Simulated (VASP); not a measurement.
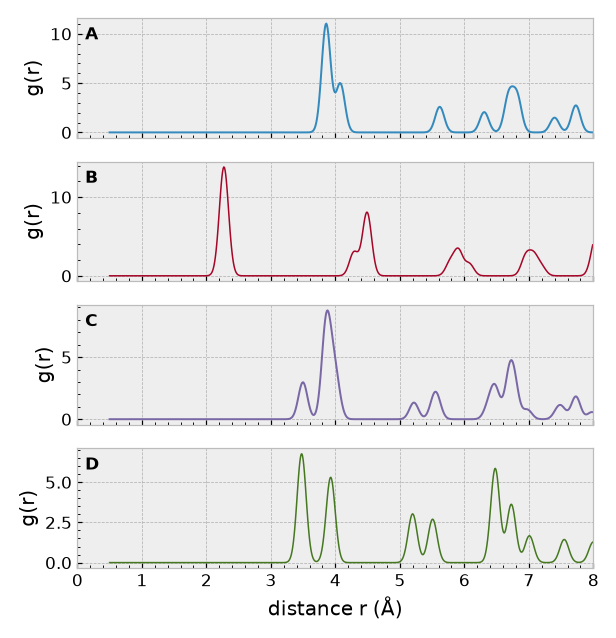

Calculated partial radial distribution functions of CuGe₂P₃, each distance broadened by a Gaussian of σ = 0.07 Å. Structure used: a cell listed in the Materials Project, as set up for an electronic-structure calculation.

```
Ge Cu P
1.0
     3.86289    0.00000    0.00000
    -1.93144    3.34536    0.00000
     0.00000    0.00000    9.31995
Ge Cu P
2 1 3
Cartesian
  0.0000 2.2302 6.4582
  1.9314 1.1151 3.0462
  0.0000 0.0000 9.1340
  0.0000 2.2302 8.7313
  1.9314 1.1151 5.4651
  0.0000 0.0000 2.1150
```

Assign each lettered curve to its atom pair.

Answer. panel A is Ge–Ge (first distance 3.86 Å); panel B is Cu–P (first distance 2.27 Å); panel C is P–P (first distance 3.50 Å); panel D is Ge–Cu (first distance 3.48 Å).

Give the first two coordination shells of each pair (distances closer than 0.12 Å counted as one shell; neighbours averaged over all atoms of the first element).

Answer.
| pair | first shell (Å) | neighbours in it | second shell (Å) | neighbours in the second |
| --- | --- | --- | --- | --- |
| Ge–Ge | 3.86 | 6 Ge per Ge | 4.08 | 3 |
| Cu–P | 2.27–2.30 | 4 P per Cu | 4.29 | 3 |
| P–P | 3.50 | 2 P per P | 3.86–4.02 | 10 |
| Ge–Cu | 3.48 | 1.5 Cu per Ge | 3.93 | 1.5 |

Time and hardware: the PBE single point behind this (6 atoms in its input) took 3.5 min of wall time on one MPI rank of Intel Xeon Platinum 8488C (Sapphire Rapids). Command: `mpirun -np 1 vasp_std > vasp.out`. The host was shared with other jobs, which can slow a run.
